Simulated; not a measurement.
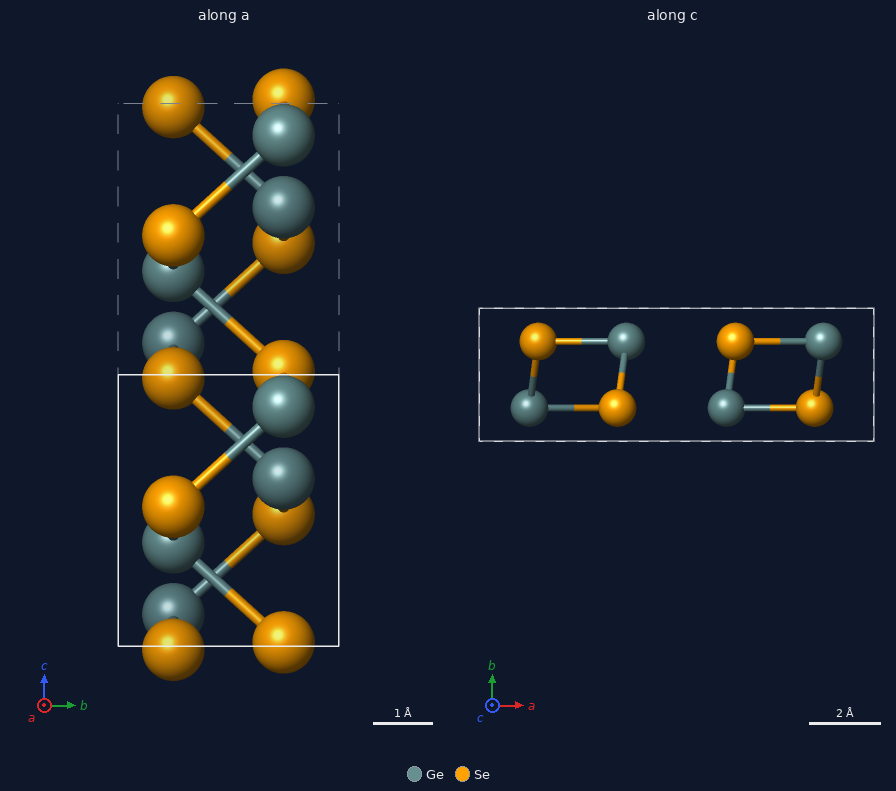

A ball-and-stick rendering, viewed along the a axis and along the c axis. The drawing covers 1×1×2 cells, and the solid lines enclose one conventional unit cell.

GeSe, space group Pnma (No. 62), a = 11.13 Å, b = 3.76 Å, c = 4.62 Å, α = 90.00°, β = 90.00°, γ = 90.00°.

Level of theory and settings: DFT, PBE, plane waves, PAW, a basis cut at 420 eV, a 2×6×6 sampling of the Brillouin zone, Fermi-Dirac smearing of 0.02 eV, no spin polarisation.

> What is the band gap, if any?

A semiconductor at this level, with a gap of 0.77 eV, direct.

> Would the cell expand or shrink if it could?

The computed pressure is 2.3 GPa (compressed: it would expand). The stress isn't hydrostatic: its largest component is 3.0 GPa.

The structure comes from a structure listed in the Materials Project. The cell was then strained or its atoms displaced on purpose. A calculation with the program used it as input.

Timing: the PBE single point behind this (8 atoms in its input) took 10 s of wall time on 2 threads of AMD EPYC 7R13 (Zen 3), with a peak memory of 0.81 GiB. The host was shared, so the time is rough. The program was a development build.
